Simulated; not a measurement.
System: CuO, space group Cccm (No. 66).

Starting cell:
```
CELL_PARAMETERS angstrom
2.04253 -2.05036 0.00000
2.04253 2.05036 0.00000
0.00000 0.00000 5.09226
ATOMIC_POSITIONS crystal
Cu 0.00000 0.50000 0.00000
Cu 0.50000 0.00000 0.50000
O 0.50000 0.50000 0.25000
O 0.50000 0.50000 0.75000
```

Calculation: one atom of a crystal moved along a line, all else fixed, by plane-wave density functional theory with PAW datasets, free energies less that of the undisturbed cell, pressure positive in compression; scalar-relativistic. Level: PBEsol, no spin polarisation.

wave cutoff 420 eV; k mesh 16×16×10; occupations Gaussian; smearing width 0.15 eV; k shift (0, 0, 0) (mesh steps); start relaxed; moved atom 3; direction (−0.5299, 0.5319, −0.6605) (Cartesian unit vector).

Predict the energy change, force along the direction (sum over moved atoms) and pressure against displacement. The displacement takes the values −0.20, −0.12, 0.00, 0.16 Å.

The energy rises on both sides of the starting structure, which is therefore the lowest of these points. The energy change is 0.1712 eV/cell at displacement −0.20 Å and 0.1745 eV/cell at 0.16 Å; the lowest computed point is at displacement 0.00 Å (0.0000 eV/cell), and no other minimum shows. The force along the direction (sum over moved atoms) falls from 1.53 eV/Å at displacement −0.20 Å to −2.45 eV/Å at 0.16 Å, and changes sign near 0.00 Å. The pressure goes from 1.719 GPa at displacement −0.20 Å to 1.858 GPa at 0.16 Å, not monotonically, with a low of 0.004 GPa at 0.00 Å.

```json
{"displacement (Å)": "-0.20", "energy change (eV/cell)": "0.1712", "force along the direction (sum over moved atoms) (eV/Å)": "1.53", "pressure (GPa)": "1.719"}
{"displacement (Å)": "-0.12", "energy change (eV/cell)": "0.0674", "force along the direction (sum over moved atoms) (eV/Å)": "1.04", "pressure (GPa)": "0.698"}
{"displacement (Å)": "0.00", "energy change (eV/cell)": "0.0000", "force along the direction (sum over moved atoms) (eV/Å)": "0.00", "pressure (GPa)": "0.004"}
{"displacement (Å)": "0.16", "energy change (eV/cell)": "0.1745", "force along the direction (sum over moved atoms) (eV/Å)": "-2.45", "pressure (GPa)": "1.858"}
```

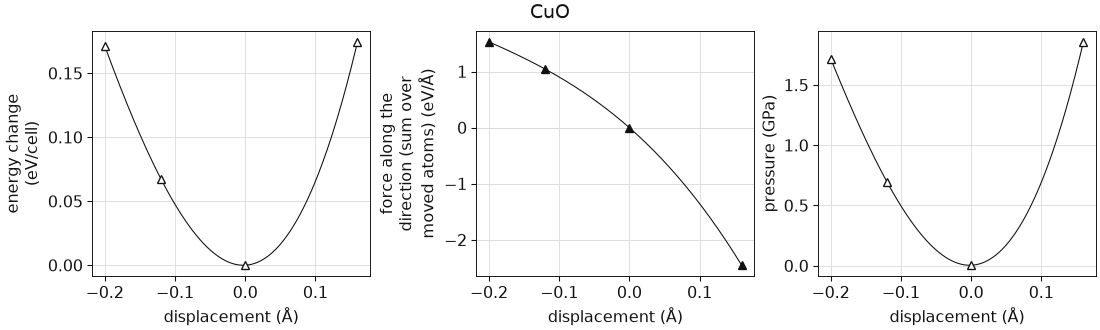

Note: no spin polarisation, a magnetic state may lie lower.

Timing: 4 of the runs behind this (PBEsol single point; inputs of 4 atoms) needed 29 s to 2.2 min of wall time each, on one thread of Arm Neoverse V2. Launch command: `dft run input.yaml --threads 1 --pin off --max-ram 2560MiB --backend cpu --events-out ev --progress --plain --runs-dir out`. The hosts were shared with other jobs. The program was a development build.
